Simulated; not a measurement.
## Electronic structure of DyCu in real space

The calculation's input:

```
crystal:
  lattice:
    - [3.4132375109, 0.0, 0.0]
    - [0.0, 3.4132375109, 0.0]
    - [0.0, 0.0, 3.4132375109]
  atoms:
    - { symbol: Dy, position: [0.5, 0.5, 0.5], spin: 5.0 }
    - { symbol: Cu, position: [0.0, 0.0, 0.0], spin: 0.6 }
hamiltonian:
  xc: pbesol
  pseudopotentials: { kind: paw }
magnetization:
  spin_polarized: true
kpoints:
  mp_grid: { grid: [8, 8, 8] }
scf:
  occupations: { method: fermi_dirac, width: 0.05 }
output:
  forces: true
  stress: true
  eigenvalues: true
  write_density: true
  write_potential: true
  elf: true
  volumetric_format: npy
```

Run with:

```sh
dft run input.yaml --threads 2 --pin off --max-ram 5632MiB --backend cpu --events-out ev --progress --plain --runs-dir out
```

Below, planes, directions and counts refer to the conventional cell (a = 3.41 Å, b = 3.41 Å, c = 3.41 Å, α = 90.00°, β = 90.00°, γ = 90.00°).

Space group Pm-3m; the SCF solution may not be the lowest one; no Hubbard U on the f states and no spin–orbit coupling; the program warned that a lower state may break the symmetry; spin-polarised.

These are results of an electronic-structure code, Kohn-Sham DFT of a periodic cell, PBEsol, built-in PAW, not measurements.

Core electrons are frozen (PAW), and the valence fields are smoothed inside the atomic spheres.

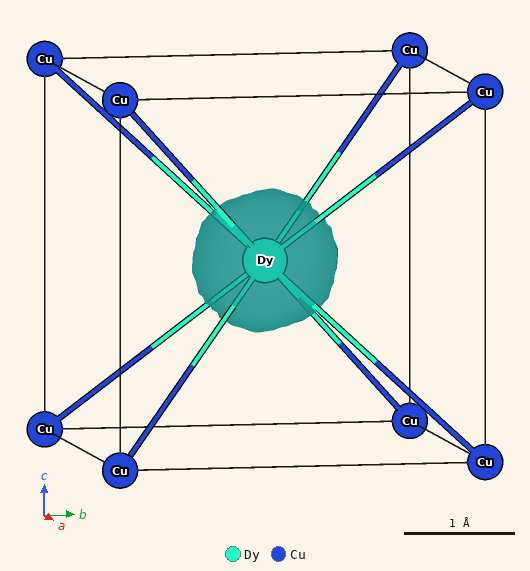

Figure 1. Isosurface of the magnetisation density (up minus down) at +0.8 e/Å³ (teal), seen slightly off an axis. Sticks mark near contacts.

Which atoms carry the moments, and with what signs?

The largest spin moments sit on Dy: +4.7 μB in one cell of 2 atoms: parallel main moments, as the calculation's own cell holds one site of this kind. The cell of the calculation (2 atoms) carries 4.8 μB of net spin moment.

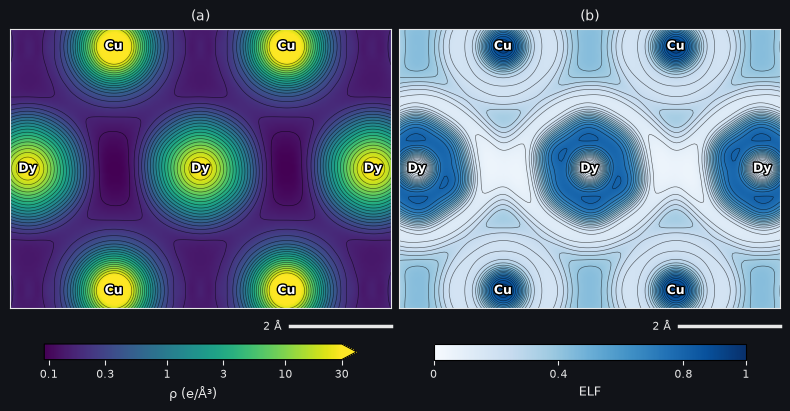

Figure 2. (a) valence pseudo-density; (b) electron localisation function on the (101̄) plane of the conventional cell.

What do the fields say about this system?

- The section cuts through Dy and Cu sites.
- Dy–Cu (2.96 Å): ρ at the midpoint is about 0.18 e/Å³; the ELF is about 0.15 at the midpoint (no localised pair shows between them).
- Between the atoms the lowest density in this plane is 0.09 e/Å³.
- The features right at Dy and Cu lie inside the PAW spheres, where the map follows smoothed inner orbitals and isn't to be read closely.

Timing: the PBEsol single point behind this (2 atoms in its input) needed 30 s (wall time) on 2 threads of Arm Neoverse V2, with a peak memory of 0.43 GiB. The host was shared with other jobs. The program was a development build.
